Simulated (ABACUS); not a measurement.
Nd: geometry relaxation (part 1 of 2)

- system: Nd (Im-3m, 1 atom in the cell)
- method: Kohn-Sham DFT of a periodic cell, PBE, PseudoDojo NC SR 0.4.1 PBE standard, lanthanides 3+ (f in core), no spin polarisation (ABACUS 3.10.1)

The structure derives from a Materials Project entry.

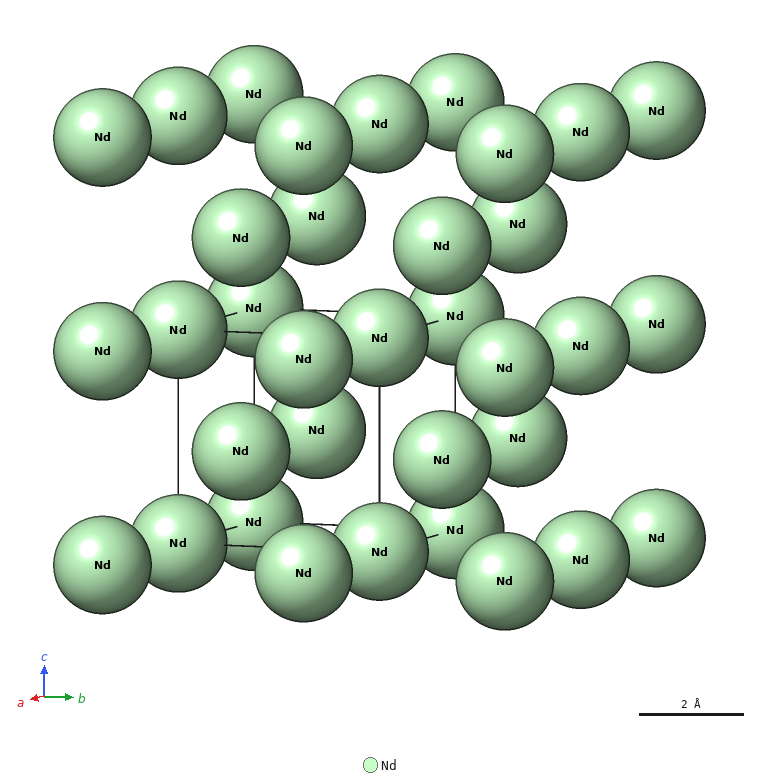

*The input geometry (spheres-only view of the cell 2 times as large as that of the calculation, set on its symmetry axes, repeated 2 × 2 × 2, seen slightly off an axis).*

## Key numbers

```json
{"quantity": "outcome", "value": "converged"}
{"quantity": "space group (tolerance 0.01 Å)", "value": "Im-3m (229)"}
{"quantity": "electrons treated", "value": "11"}
{"quantity": "free energy", "value": "−1039.9104 eV"}
{"quantity": "Fermi energy", "value": "10.722 eV"}
{"quantity": "pressure", "value": "0.01 GPa"}
{"quantity": "final volume", "value": "35.11 Å³"}
{"quantity": "largest force (length of the vector) at the end", "value": "under 0.001 eV/Å"}
{"quantity": "final cell", "value": "a = 3.573 Å, b = 3.573 Å, c = 3.573 Å, α = 109.47°, β = 109.47°, γ = 109.47°"}
{"quantity": "hardware", "value": "4 threads of Intel Xeon @ 2.50GHz (Skylake/Cascade Lake), 16 GiB of memory available, shared host"}
```

## Notes

Points of doubt noted for this run: f electrons in core; home made orbitals.

## The input
```
INPUT_PARAMETERS
suffix              Nd
calculation         cell-relax
basis_type          lcao
pseudo_dir          ./
orbital_dir         ./
symmetry            1
dft_functional      pbe
ecutwfc             100
pseudo_rcut         10
nspin               1
nbands              10
ks_solver           genelpa
smearing_method     fd
smearing_sigma      0.00367493
scf_thr             1e-07
scf_nmax            100
mixing_type         broyden
mixing_beta         0.7
cal_force           1
cal_stress          1
out_mul             1
relax_nmax          60
force_thr_ev        0.01
relax_method        cg
out_stru            1
stress_thr          1
```

## File STRU
```
ATOMIC_SPECIES
Nd 144.2420 Nd.upf

NUMERICAL_ORBITAL
Nd_confined-atom_8au_4s3p3d1f.orb

LATTICE_CONSTANT
1.8897261246

LATTICE_VECTORS
-2.0754700287 2.0754700287 2.0754700287
2.0754700287 -2.0754700287 2.0754700287
2.0754700287 2.0754700287 -2.0754700287

ATOMIC_POSITIONS
Cartesian

Nd
0.0
1
0.0000000000 0.0000000000 0.0000000000 1 1 1
```

## File KPT
```
K_POINTS
0
Gamma
8 8 8 0 0 0
```

Launch command:
```bash
OMP_NUM_THREADS=1 mpirun -np 4 abacus > log
```

## What the program printed
```
ABACUS v3.10.1

               Atomic-orbital Based Ab-initio Computation at UStc

 ------------------------------------------------------------------------------------

 READING GENERAL INFORMATION
                           global_out_dir = OUT.Nd/
                           global_in_card = INPUT
                               pseudo_dir = ./
                              orbital_dir = ./
                                    DSIZE = 4
                                    GSIZE = 1

 READING UNITCELL INFORMATION
                                    ntype = 1
                  lattice constant (Bohr) = 1.88973
              lattice constant (Angstrom) = 1

 READING ATOM TYPE 1
                               atom label = Nd
                      L=0, number of zeta = 4
                      L=1, number of zeta = 3
                      L=2, number of zeta = 3
                      L=3, number of zeta = 1
             number of atom for this type = 1

                        TOTAL ATOM NUMBER = 1
CARTESIAN COORDINATES ( UNIT =       1.889726124600 Bohr ).
    atom                   x                   y                   z     mag                  vx                  vy                  vz
tauc_Nd1            0.0000000000        0.0000000000        0.0000000000  0.0000        0.0000000000        0.0000000000        0.0000000000

                          Volume (Bohr^3) = 241.327
                             Volume (A^3) = 35.7609

 Lattice vectors: (Cartesian coordinate: in unit of a_0)
             -2.07547            +2.07547            +2.07547
             +2.07547            -2.07547            +2.07547
             +2.07547            +2.07547            -2.07547
 Reciprocal vectors: (Cartesian coordinate: in unit of 2 pi/a_0)
                   +0           +0.240909           +0.240909
            +0.240909                  +0           +0.240909
            +0.240909           +0.240909                  +0
 The esolver type has been set to : ksdft_lcao

                PAO radial cut off (Bohr) = 10

 Read in pseudopotential file is Nd.upf
                     pseudopotential type = NC
          exchange-correlation functional = PBE
                 nonlocal core correction = 1
                        valence electrons = 11
                                     lmax = 3
                           number of zeta = 4
                     number of projectors = 7
                           L of projector = 0
                           L of projector = 0
                           L of projector = 1
                           L of projector = 1
                           L of projector = 2
                           L of projector = 2
                           L of projector = 3
     initial pseudo atomic orbital number = 10

 SETUP THE ELECTRONS NUMBER
            electron number of element Nd = 11
      total electron number of element Nd = 11
            AUTOSET number of electrons:  = 11
                           occupied bands = 6
                                   NLOCAL = 35
                                   NBANDS = 10
                                   NBANDS = 10
                                   NLOCAL = 35

%%%%%%%%%%%%%%%%%%%%%%%%%%%%%%%%%%%%%%%%%%%%%%%%%%%%%%%%%%%%%%%%%%%%%%%%%%%%%%%%%%%%%%%%%%%%%%%%%%%%%%%%%%
 Warning: the number of valence electrons in pseudopotential > 6 for Nd: [Xe] 4f4 6s2
 Pseudopotentials with additional electrons can yield (more) accurate outcomes, but may be less efficient.
 If you're confident that your chosen pseudopotential is appropriate, you can safely ignore this warning.
%%%%%%%%%%%%%%%%%%%%%%%%%%%%%%%%%%%%%%%%%%%%%%%%%%%%%%%%%%%%%%%%%%%%%%%%%%%%%%%%%%%%%%%%%%%%%%%%%%%%%%%%%%

 SETUP THE PLANE WAVE BASIS
 energy cutoff for charge/potential (unit:Ry) = 400
            fft grid for charge/potential = [ 45, 45, 45 ]
                        fft grid division = [ 3, 3, 3 ]
        big fft grid for charge/potential = [ 15, 15, 15 ]
                                     nbxx = 900
                                     nrxx = 24300

 SETUP PLANE WAVES FOR CHARGE/POTENTIAL
                    number of plane waves = 32565
                         number of sticks = 1383

 PARALLEL PW FOR CHARGE/POTENTIAL
     PROC   COLUMNS(POT)             PW
        1            346           8141
        2            346           8142
        3            346           8142
        4            345           8140
 --------------- sum -------------------
        4           1383          32565
                            number of |g| = 284
                                  max |g| = 36.0992
                                  min |g| = 0.116075

----------- Double Check Mixing Parameters Begin ------------
mixing_type: broyden
mixing_beta: 0.7
mixing_gg0: 1
mixing_gg0_min: 0.1
mixing_ndim: 8
----------- Double Check Mixing Parameters End ------------

 LATTICE VECTORS: (CARTESIAN COORDINATE: IN UNIT OF A0)
             -2.07547            +2.07547            +2.07547
             +2.07547            -2.07547            +2.07547
             +2.07547            +2.07547            -2.07547
                       right hand lattice = 1
                                   NORM_A = 3.59482
                                   NORM_B = 3.59482
                                   NORM_C = 3.59482
                           ALPHA (DEGREE) = 109.471
                           BETA  (DEGREE) = 109.471
                           GAMMA (DEGREE) = 109.471

 The lattice vectors have been changed (STRU_SIMPLE.cif)

(for optimal symmetric configuration:)
                             BRAVAIS TYPE = 2
                     BRAVAIS LATTICE NAME = 02. Cubic I (body-centered)
                                    ibrav = 2
                                    IBRAV = 2
                                  BRAVAIS = BODY CENTERED CUBIC
                       LATTICE CONSTANT A = 4.15094
Original cell was already a primitive cell.
                        ROTATION MATRICES = 48
              PURE POINT GROUP OPERATIONS = 48
                   SPACE GROUP OPERATIONS = 48
                              POINT GROUP = O_h
               POINT GROUP IN SPACE GROUP = O_h

 SETUP K-POINTS
                                    nspin = 1
                   Input type of k points = Monkhorst-Pack(Gamma)
                                   nkstot = 512
                       right hand lattice = 1
(for reciprocal lattice: )
                             BRAVAIS TYPE = 3
                     BRAVAIS LATTICE NAME = 03. Cubic F (face-centered)
                                    ibrav = 3
                       right hand lattice = 1
(for k-lattice: )
                             BRAVAIS TYPE = 3
                     BRAVAIS LATTICE NAME = 03. Cubic F (face-centered)
                                    ibrav = 3
                       right hand lattice = 1
                        ROTATION MATRICES = 48
                               nkstot_ibz = 29
K-POINTS REDUCTION ACCORDING TO SYMMETRY
     IBZ    DIRECT_X    DIRECT_Y    DIRECT_Z  WEIGHT  ibz2bz
       1  0.00000000  0.00000000  0.00000000  0.0020       0
       2 -0.12500000  0.12500000  0.00000000  0.0234       1
       3 -0.25000000  0.25000000  0.00000000  0.0234       2
       4 -0.37500000  0.37500000  0.00000000  0.0234       3
       5  0.50000000  0.50000000  0.00000000  0.0117       4
       6 -0.25000000  0.12500000  0.12500000  0.0469       9
       7 -0.12500000  0.37500000 -0.25000000  0.0938      10
       8  0.50000000  0.37500000  0.12500000  0.0938      11
       9  0.50000000  0.25000000  0.25000000  0.0469      18
      10  0.37500000  0.37500000  0.25000000  0.0469      19
      11 -0.12500000  0.37500000 -0.12500000  0.0156      73
      12  0.50000000  0.25000000  0.12500000  0.0469      74
      13  0.37500000  0.37500000  0.12500000  0.0234      75
      14 -0.12500000  0.12500000  0.12500000  0.0117      79
      15  0.37500000  0.25000000  0.25000000  0.0469      82
      16 -0.25000000  0.12500000  0.25000000  0.0469      86
      17 -0.37500000  0.37500000  0.12500000  0.0469      93
      18 -0.37500000  0.25000000  0.25000000  0.0469      94
      19  0.50000000  0.50000000  0.12500000  0.0234     100
      20  0.50000000  0.37500000  0.25000000  0.0938     101
      21  0.37500000  0.37500000  0.37500000  0.0156     109
      22  0.25000000  0.25000000  0.25000000  0.0039     146
      23  0.25000000  0.25000000 -0.25000000  0.0117     150
      24 -0.37500000  0.37500000  0.25000000  0.0469     157
      25  0.50000000  0.50000000  0.25000000  0.0234     164
      26  0.50000000  0.37500000  0.37500000  0.0469     165
      27 -0.37500000  0.37500000  0.37500000  0.0117     221
      28  0.50000000  0.50000000  0.37500000  0.0234     228
      29  0.50000000  0.50000000  0.50000000  0.0020     292

                               nkstot now = 29
[... K-POINTS DIRECT COORDINATES: 29 rows ...]

           k-point number in this process = 29
       minimum distributed K point number = 29
[... stars of the k points ...]

[... K-POINTS CARTESIAN COORDINATES: 29 rows ...]

[... K-POINTS DIRECT COORDINATES: 29 rows ...]

 SETUP PLANE WAVES FOR WAVE FUNCTIONS
     energy cutoff for wavefunc (unit:Ry) = 100
              fft grid for wave functions = [ 45, 45, 45 ]
                    number of plane waves = 6051
                         number of sticks = 451

 PARALLEL PW FOR WAVE FUNCTIONS
     PROC   COLUMNS(POT)             PW
        1            113           1514
        2            112           1511
        3            113           1513
        4            113           1513
 --------------- sum -------------------
        4            451           6051

 SET NONLOCAL PSEUDOPOTENTIAL PROJECTORS
 max number of nonlocal projetors among all species is 7

 -------------------------------------------
 STEP OF RELAXATION : 1
 -------------------------------------------

 SETUP SEARCHING RADIUS FOR PROGRAM TO SEARCH ADJACENT ATOMS
                  longest orb rcut (Bohr) = 8
   longest nonlocal projector rcut (Bohr) = 2.54
                     search radius (Bohr) = 21.1
              searching radius is (Bohr)) = 21.1
         searching radius unit is (Bohr)) = 1.89
                         PeriodicBoundary = 1
                        Radius(unit:lat0) = 11.2
                                   glayer = [ 5, 5, 5 ]
                             glayer_minus = [ 4, 4, 4 ]

Find the coordinate range of the input atom(unit:lat0).
                                  min_tau = [ -24.9, -24.9, -24.9 ]
                                  max_tau = [ 24.9, 24.9, 24.9 ]
                                BoxNumber = [ 9, 9, 9 ]

 SETUP EXTENDED REAL SPACE GRID FOR GRID INTEGRATION
                          real space grid = [ 45, 45, 45 ]
                 big cell numbers in grid = [ 15, 15, 15 ]
             meshcell numbers in big cell = [ 3, 3, 3 ]
                        extended fft grid = [ 22, 22, 22 ]
                dimension of extened grid = [ 60, 60, 60 ]
                            UnitCellTotal = 125
              Atom number in sub-FFT-grid = 1
    Local orbitals number in sub-FFT-grid = 35
                                ParaV.nnr = 21060
                                 init_chg = atomic

 LCAO ALGORITHM --------------- ION=   1  ELEC=   1--------------------------------

 Density error is 0.01985943464
----------------------------------------------------------
     Energy           Rydberg                 eV
----------------------------------------------------------
 E_KohnSham     -76.4315145284       -1039.9041043560
 E_Harris       -76.6272792360       -1042.5676198467
 E_Fermi        0.7750052105         10.5444868423
----------------------------------------------------------

 LCAO ALGORITHM --------------- ION=   1  ELEC=   2--------------------------------

 Density error is 0.00572432049346
----------------------------------------------------------
     Energy           Rydberg                 eV
----------------------------------------------------------
 E_KohnSham     -76.4318844304       -1039.9091371309
 E_Harris       -76.4501694245       -1040.1579172385
 E_Fermi        0.7716101466         10.4982946285
----------------------------------------------------------

 LCAO ALGORITHM --------------- ION=   1  ELEC=   3--------------------------------

 Density error is 0.00155076547513
----------------------------------------------------------
     Energy           Rydberg                 eV
----------------------------------------------------------
 E_KohnSham     -76.4318921719       -1039.9092424590
 E_Harris       -76.4312108622       -1039.8999727650
 E_Fermi        0.7713955166         10.4953744380
----------------------------------------------------------

 LCAO ALGORITHM --------------- ION=   1  ELEC=   4--------------------------------

 Density error is 0.000137090320336
----------------------------------------------------------
     Energy           Rydberg                 eV
----------------------------------------------------------
 E_KohnSham     -76.4318923146       -1039.9092444015
 E_Harris       -76.4322814672       -1039.9145390937
 E_Fermi        0.7714781016         10.4964980635
----------------------------------------------------------

 LCAO ALGORITHM --------------- ION=   1  ELEC=   5--------------------------------

 Density error is 4.20842707332e-06
```
